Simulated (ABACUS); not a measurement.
**Single-point calculation at one volume of an equation of state, with input and output: Mo (part 1 of 2)**

The run: single-point calculation at one volume of an equation of state of Mo (Im-3m, 1 atom in the cell). Method and program: Kohn-Sham DFT of a periodic cell, PBE, PseudoDojo NC SR 0.4.1 PBE standard, no spin polarisation (ABACUS 3.10.1).

The structure derives from a Materials Project entry. It belongs to a series of runs on one base structure; here: volume scaled by 1.06.

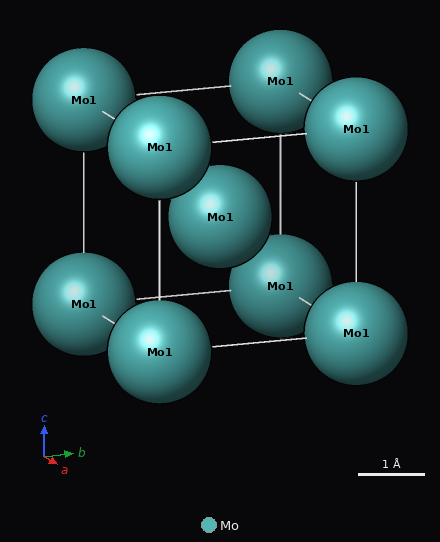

Fig. 1: The structure (spheres-only view of the cell 2 times as large as that of the calculation, set on its symmetry axes, seen slightly off an axis; atoms are numbered from 1 in the order of the input).

**Key numbers**

| quantity | value |
| --- | --- |
| outcome | converged |
| space group (tolerance 0.01 Å) | Im-3m (229) |
| electrons treated | 14 |
| free energy | −1911.2359 eV |
| Fermi energy | 20.403 eV |
| gap on the k-point mesh | none (metallic) |
| pressure | −17.37 GPa |
| largest force (length of the vector) | under 0.001 eV/Å |
| hardware | 4 threads of Intel Xeon @ 2.50GHz (Skylake/Cascade Lake), 96 GiB of memory available, shared host |

**Notes**

Settings noted for this run: volume scaled by 1.06. The settings depart from the standard set-up of this series, which can bear on the numbers. Points of doubt noted for this run: home made orbitals.

**Input**
```
INPUT_PARAMETERS
suffix              Mo
calculation         scf
basis_type          lcao
pseudo_dir          ./
orbital_dir         ./
symmetry            1
dft_functional      pbe
ecutwfc             100
pseudo_rcut         10
nspin               1
nbands              10
ks_solver           genelpa
smearing_method     fd
smearing_sigma      0.00367493
scf_thr             1e-07
scf_nmax            100
mixing_type         broyden
mixing_beta         0.7
cal_force           1
cal_stress          1
out_mul             1
```

**File STRU**
```
ATOMIC_SPECIES
Mo 95.9500 Mo.upf

NUMERICAL_ORBITAL
Mo_confined-atom_7au_2s1p1d.orb

LATTICE_CONSTANT
1.8897261246

LATTICE_VECTORS
-1.6148719360 1.6148719360 1.6148719360
1.6148719360 -1.6148719360 1.6148719360
1.6148719360 1.6148719360 -1.6148719360

ATOMIC_POSITIONS
Direct

Mo
0.0
1
0.0000000000 0.0000000000 0.0000000000 1 1 1
```

**File KPT**
```
K_POINTS
0
Gamma
12 12 12 0 0 0
```

Launch command:
```bash
OMP_NUM_THREADS=1 mpirun -np 4 abacus > log
```

**Log**
```
ABACUS v3.10.1

               Atomic-orbital Based Ab-initio Computation at UStc

 ------------------------------------------------------------------------------------

 READING GENERAL INFORMATION
                           global_out_dir = OUT.Mo/
                           global_in_card = INPUT
                               pseudo_dir = ./
                              orbital_dir = ./
                                    DSIZE = 4
                                    GSIZE = 1

 READING UNITCELL INFORMATION
                                    ntype = 1
                  lattice constant (Bohr) = 1.88973
              lattice constant (Angstrom) = 1

 READING ATOM TYPE 1
                               atom label = Mo
                      L=0, number of zeta = 2
                      L=1, number of zeta = 1
                      L=2, number of zeta = 1
             number of atom for this type = 1

                        TOTAL ATOM NUMBER = 1
DIRECT COORDINATES
    atom                   x                   y                   z     mag                  vx                  vy                  vz
taud_Mo1            0.0000000000        0.0000000000        0.0000000000  0.0000        0.0000000000        0.0000000000        0.0000000000

                          Volume (Bohr^3) = 113.677
                             Volume (A^3) = 16.8451

 Lattice vectors: (Cartesian coordinate: in unit of a_0)
             -1.61487            +1.61487            +1.61487
             +1.61487            -1.61487            +1.61487
             +1.61487            +1.61487            -1.61487
 Reciprocal vectors: (Cartesian coordinate: in unit of 2 pi/a_0)
                   +0           +0.309622           +0.309622
            +0.309622                  +0           +0.309622
            +0.309622           +0.309622                  +0
 The esolver type has been set to : ksdft_lcao

                PAO radial cut off (Bohr) = 10

 Read in pseudopotential file is Mo.upf
                     pseudopotential type = NC
          exchange-correlation functional = PBE
                 nonlocal core correction = 1
                        valence electrons = 14
                                     lmax = 2
                           number of zeta = 4
                     number of projectors = 6
                           L of projector = 0
                           L of projector = 0
                           L of projector = 1
                           L of projector = 1
                           L of projector = 2
                           L of projector = 2
     initial pseudo atomic orbital number = 10

 SETUP THE ELECTRONS NUMBER
            electron number of element Mo = 14
      total electron number of element Mo = 14
            AUTOSET number of electrons:  = 14
                           occupied bands = 7
                                   NLOCAL = 10
                                   NBANDS = 10
                                   NBANDS = 10
                                   NLOCAL = 10

%%%%%%%%%%%%%%%%%%%%%%%%%%%%%%%%%%%%%%%%%%%%%%%%%%%%%%%%%%%%%%%%%%%%%%%%%%%%%%%%%%%%%%%%%%%%%%%%%%%%%%%%%%
 Warning: the number of valence electrons in pseudopotential > 6 for Mo: [Kr] 4d5 5s1
 Pseudopotentials with additional electrons can yield (more) accurate outcomes, but may be less efficient.
 If you're confident that your chosen pseudopotential is appropriate, you can safely ignore this warning.
%%%%%%%%%%%%%%%%%%%%%%%%%%%%%%%%%%%%%%%%%%%%%%%%%%%%%%%%%%%%%%%%%%%%%%%%%%%%%%%%%%%%%%%%%%%%%%%%%%%%%%%%%%

 SETUP THE PLANE WAVE BASIS
 energy cutoff for charge/potential (unit:Ry) = 400
            fft grid for charge/potential = [ 36, 36, 36 ]
                        fft grid division = [ 3, 3, 3 ]
        big fft grid for charge/potential = [ 12, 12, 12 ]
                                     nbxx = 432
                                     nrxx = 11664

 SETUP PLANE WAVES FOR CHARGE/POTENTIAL
                    number of plane waves = 15395
                         number of sticks = 841

 PARALLEL PW FOR CHARGE/POTENTIAL
     PROC   COLUMNS(POT)             PW
        1            210           3849
        2            211           3850
        3            210           3848
        4            210           3848
 --------------- sum -------------------
        4            841          15395
                            number of |g| = 173
                                  max |g| = 36.0456
                                  min |g| = 0

----------- Double Check Mixing Parameters Begin ------------
mixing_type: broyden
mixing_beta: 0.7
mixing_gg0: 1
mixing_gg0_min: 0.1
mixing_ndim: 8
----------- Double Check Mixing Parameters End ------------

 LATTICE VECTORS: (CARTESIAN COORDINATE: IN UNIT OF A0)
             -1.61487            +1.61487            +1.61487
             +1.61487            -1.61487            +1.61487
             +1.61487            +1.61487            -1.61487
                       right hand lattice = 1
                                   NORM_A = 2.79704
                                   NORM_B = 2.79704
                                   NORM_C = 2.79704
                           ALPHA (DEGREE) = 109.471
                           BETA  (DEGREE) = 109.471
                           GAMMA (DEGREE) = 109.471

 The lattice vectors have been changed (STRU_SIMPLE.cif)

(for optimal symmetric configuration:)
                             BRAVAIS TYPE = 2
                     BRAVAIS LATTICE NAME = 02. Cubic I (body-centered)
                                    ibrav = 2
                                    IBRAV = 2
                                  BRAVAIS = BODY CENTERED CUBIC
                       LATTICE CONSTANT A = 3.22974
Original cell was already a primitive cell.
                        ROTATION MATRICES = 48
              PURE POINT GROUP OPERATIONS = 48
                   SPACE GROUP OPERATIONS = 48
                              POINT GROUP = O_h
               POINT GROUP IN SPACE GROUP = O_h

 SETUP K-POINTS
                                    nspin = 1
                   Input type of k points = Monkhorst-Pack(Gamma)
                                   nkstot = 1728
                       right hand lattice = 1
(for reciprocal lattice: )
                             BRAVAIS TYPE = 3
                     BRAVAIS LATTICE NAME = 03. Cubic F (face-centered)
                                    ibrav = 3
                       right hand lattice = 1
(for k-lattice: )
                             BRAVAIS TYPE = 3
                     BRAVAIS LATTICE NAME = 03. Cubic F (face-centered)
                                    ibrav = 3
                       right hand lattice = 1
                        ROTATION MATRICES = 48
                               nkstot_ibz = 72
K-POINTS REDUCTION ACCORDING TO SYMMETRY
     IBZ    DIRECT_X    DIRECT_Y    DIRECT_Z  WEIGHT  ibz2bz
       1  0.00000000  0.00000000  0.00000000  0.0006       0
       2 -0.08333333  0.08333333  0.00000000  0.0069       1
       3 -0.16666667  0.16666667  0.00000000  0.0069       2
       4 -0.25000000  0.25000000  0.00000000  0.0069       3
       5 -0.33333333  0.33333333  0.00000000  0.0069       4
       6 -0.41666667  0.41666667  0.00000000  0.0069       5
       7  0.50000000  0.50000000  0.00000000  0.0035       6
       8 -0.16666667  0.08333333  0.08333333  0.0139      13
       9 -0.08333333 -0.16666667  0.25000000  0.0278      14
      10 -0.08333333 -0.25000000  0.33333333  0.0278      15
      11 -0.08333333 -0.33333333  0.41666667  0.0278      16
      12  0.50000000  0.41666667  0.08333333  0.0278      17
      13 -0.33333333  0.16666667  0.16666667  0.0139      26
      14 -0.16666667 -0.25000000  0.41666667  0.0278      27
      15  0.50000000  0.33333333  0.16666667  0.0278      28
      16  0.41666667  0.41666667  0.16666667  0.0139      29
      17  0.50000000  0.25000000  0.25000000  0.0139      39
      18  0.41666667  0.33333333  0.25000000  0.0278      40
      19  0.33333333  0.33333333  0.33333333  0.0046      52
      20 -0.08333333 -0.08333333  0.25000000  0.0046     157
      21 -0.08333333 -0.16666667  0.33333333  0.0139     158
      22 -0.08333333 -0.25000000  0.41666667  0.0139     159
      23  0.50000000  0.33333333  0.08333333  0.0139     160
      24  0.41666667  0.41666667  0.08333333  0.0069     161
      25  0.08333333  0.08333333 -0.08333333  0.0035     167
      26 -0.16666667 -0.16666667  0.41666667  0.0139     170
      27  0.50000000  0.25000000  0.16666667  0.0278     171
      28  0.41666667  0.33333333  0.16666667  0.0278     172
      29 -0.16666667  0.16666667  0.08333333  0.0139     178
      30  0.41666667  0.25000000  0.25000000  0.0139     183
[... 42 further k points ...]

                               nkstot now = 72
[... K-POINTS DIRECT COORDINATES: 72 rows ...]

           k-point number in this process = 72
       minimum distributed K point number = 72
[... stars of the k points ...]

[... K-POINTS CARTESIAN COORDINATES: 72 rows ...]

[... K-POINTS DIRECT COORDINATES: 72 rows ...]

 SETUP PLANE WAVES FOR WAVE FUNCTIONS
     energy cutoff for wavefunc (unit:Ry) = 100
              fft grid for wave functions = [ 36, 36, 36 ]
                    number of plane waves = 3103
                         number of sticks = 283

 PARALLEL PW FOR WAVE FUNCTIONS
     PROC   COLUMNS(POT)             PW
        1             71            777
        2             71            776
        3             70            774
        4             71            776
 --------------- sum -------------------
        4            283           3103

 SET NONLOCAL PSEUDOPOTENTIAL PROJECTORS
 max number of nonlocal projetors among all species is 6

 -------------------------------------------
 SELF-CONSISTENT
 -------------------------------------------

 SETUP SEARCHING RADIUS FOR PROGRAM TO SEARCH ADJACENT ATOMS
                  longest orb rcut (Bohr) = 7
   longest nonlocal projector rcut (Bohr) = 1.5
                     search radius (Bohr) = 17
              searching radius is (Bohr)) = 17
         searching radius unit is (Bohr)) = 1.89
                         PeriodicBoundary = 1
                        Radius(unit:lat0) = 9
                                   glayer = [ 5, 5, 5 ]
                             glayer_minus = [ 4, 4, 4 ]

Find the coordinate range of the input atom(unit:lat0).
                                  min_tau = [ -19.4, -19.4, -19.4 ]
                                  max_tau = [ 19.4, 19.4, 19.4 ]
                                BoxNumber = [ 9, 9, 9 ]
```
